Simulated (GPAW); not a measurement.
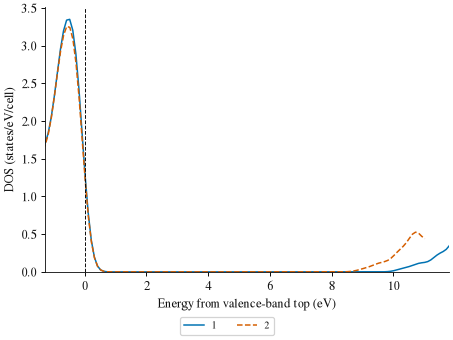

Total densities of states of rocksalt LiF, space group Fm-3m, 2 atoms in the primitive cell (cubic a = 4.028 Å), by two methods on the same cell. The DOS curves are built from the levels of the k mesh with Gaussians 0.55 eV wide, which also blur the band edges; ripples of that width can come from the mesh. Each is counted from its own valence-band top.

### Which curve is which? The methods: r2SCAN, LDA.

1 is r2SCAN; 2 is LDA. r2SCAN gives a gap of 10.04 eV and LDA gives a gap of 8.82 eV.

Settings. r2SCAN: GPAW PAW data sets (gpaw-data 1.2.1), no spin polarisation, no spin-orbit coupling, 11×11×11 k mesh, 800 eV cutoff, Fermi-Dirac smearing of 0.05 eV (GPAW). LDA: PAW data sets generated in the run's folder for this functional, no spin polarisation, no spin-orbit coupling, 11×11×11 k mesh, 800 eV cutoff, Fermi-Dirac smearing of 0.05 eV (GPAW 26.7.0).

Gaps are the smallest over all k points computed. The cell is at −8 GPa in LDA and −2 GPa in r2SCAN. LDA, GGA and most meta-GGA functionals understate gaps. r2SCAN: the PAW data sets were made with another functional.

Wall times with 2 atoms in the input: LDA band structure, 10 s; r2SCAN band structure, 29 s. They ran on one thread of Intel Xeon 6975P-C (Granite Rapids). This isn't a like-for-like benchmark. The hosts were shared with other jobs, which can slow a run.
